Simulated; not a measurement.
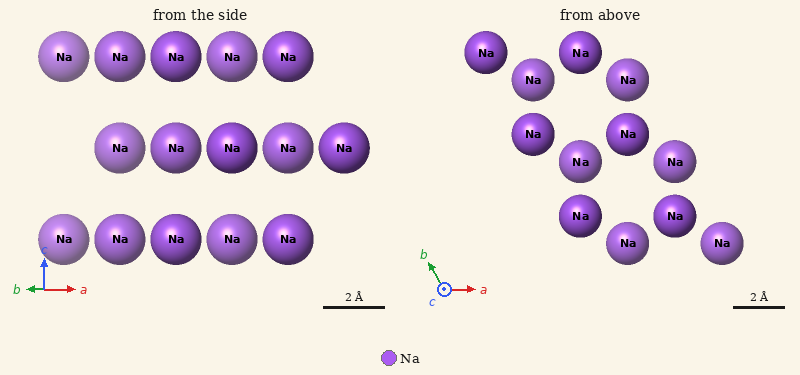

A spheres-only picture of a periodic slab, seen from the side and from above. The surface normal points up in side views; the vacuum is left out. 2×3 cells are drawn in the plane, with atoms at the edges repeated.

The cell holds 3 Na. The slab was cut from bulk Na (P6_3/mmc).

What is the thickness of the slab?

About 6 Å from the lowest to the highest atom.

Go down through the slab and list the planes.

Three planes: Na / Na / Na.

Give the Miller indices of the face.

(0 0 1).

The numbers come from an electronic-structure code, DFT PBEsol, scalar-relativistic, plane waves, PAW, using 420 eV cutoff, k-points on a 12×12×1 grid, Gaussian smearing of 0.1 eV, no spin polarisation.

What are the work functions of the two faces?

3.00 eV on both faces.

The structure was taken from a structure based on an entry of the Crystallography Open Database, from which, or from its relaxed cell, a slab was cut. The atoms were relaxed in a fixed cell with DFT PBEsol, scalar-relativistic, plane waves, PAW.

Run time: the PBEsol relaxation behind this (3 atoms in its input) took 13 s of wall time on one thread (processor not recorded). The program was a development build.
